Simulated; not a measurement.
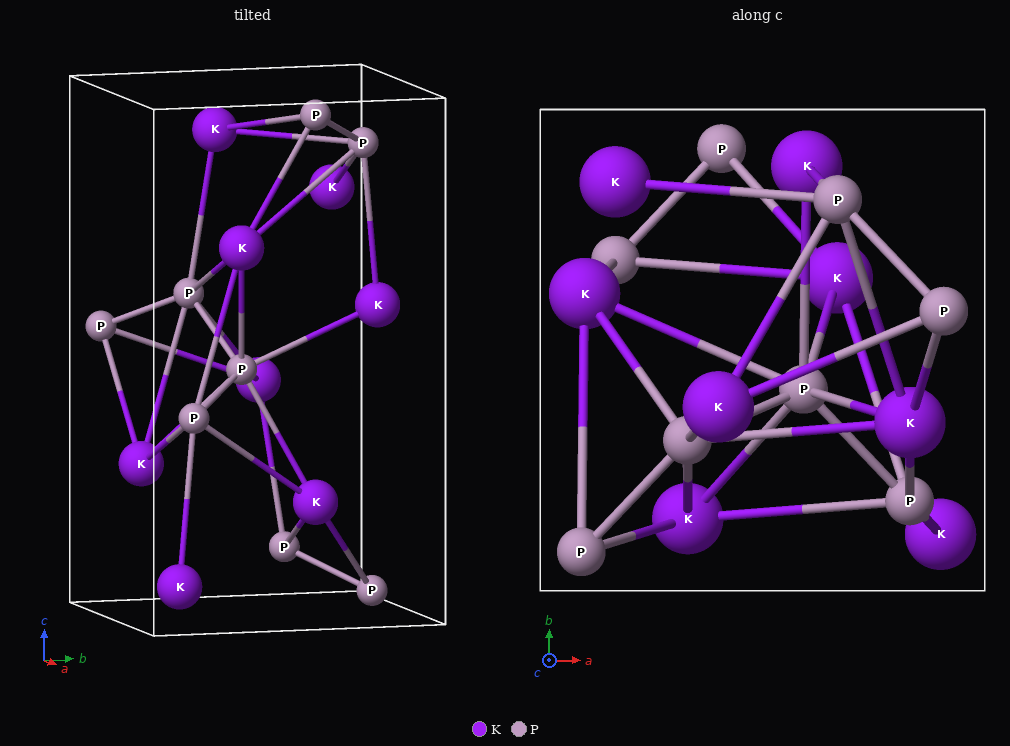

The structure above is drawn in ball-and-stick style and viewed slightly off an axis and along the c axis. The frame is the conventional unit cell; atoms at its boundary are shown with their periodic copies.

KP, space group P2_12_12_1 (No. 19), a = 6.031 Å, b = 6.533 Å, c = 11.337 Å, α = 90.00°, β = 90.00°, γ = 90.00°. Starting structure: a structure listed in the Materials Project. Earlier steps of the study may have refined or changed the cell and positions. An electronic-structure calculation with the program was run on it.

This one geometry was computed with an electronic-structure code (DFT, plane waves, PAW) at four levels of theory: PBE0, r2SCAN, PBE and HSE06. It was relaxed beforehand with r2SCAN.

### How does the band gap change with the level of theory?

PBE: a gap of 1.09 eV, direct; r2SCAN: a gap of 1.36 eV, direct; HSE06: a gap of 1.77 eV, direct; PBE0: a gap of 2.45 eV, direct.

### Collect the results in a table.

| level | cutoff (eV) | k-mesh of the run's cell | gap (eV) | pressure (GPa) |
| --- | --- | --- | --- | --- |
| PBE0 | 420 | 4×2×2 | 2.45 | -0.1 |
| r2SCAN | 500 | 4×4×2 | 1.36 | 0.0 |
| PBE | 420 | 4×4×2 | 1.09 | 0.8 |
| HSE06 | 420 | 4×2×2 | 1.77 | 0.0 |

Gaps are taken on the k-mesh or band path of each run.

Wall time of the runs with 16 atoms in the input: r2SCAN single point, 7.5 s; PBE band structure, 7.7 s; HSE06 single point, 57 s; PBE0 single point, 87 s. They ran on one NVIDIA H100 GPU, with 2 threads of AMD EPYC 7R13 (Zen 3). The times give a sense of scale, and aren't a controlled comparison. The hosts were shared, and the program was a development build.
